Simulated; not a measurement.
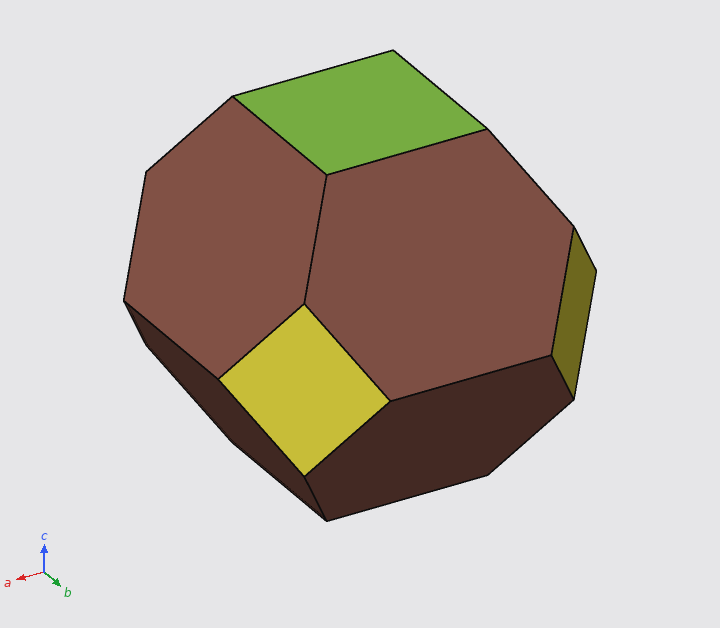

The shape was computed with the Donnay–Harker form of the Bravais–Friedel law: planes with larger spacing d grow more slowly and so show as larger faces; centring, glide planes and screw axes halve or divide d. Faces of one form share a colour. Cell of GeP: space group I4mm (No. 107), a = 3.544 Å, b = 3.544 Å, c = 5.581 Å, α = 90.00°, β = 90.00°, γ = 90.00°. Origin: a calculation's input that goes back to an entry of the Crystallography Open Database (an earlier step may have relaxed or displaced it). Forms under 0.4 % of the area are left out. Forms are taken in the Laue class: a face and its opposite count as one form.

> Give the Miller indices of each colour.

brown: {101} (d = 2.99 Å, 77 % of the area); yellow: {110} (d = 2.51 Å, 12 % of the area); green: {002} (d = 2.79 Å, 11 % of the area).

Run time: the r2SCAN single point behind this (2 atoms in its input) was stopped at its time limit after 34 s of wall time on one thread (processor not recorded). The program was a development build.
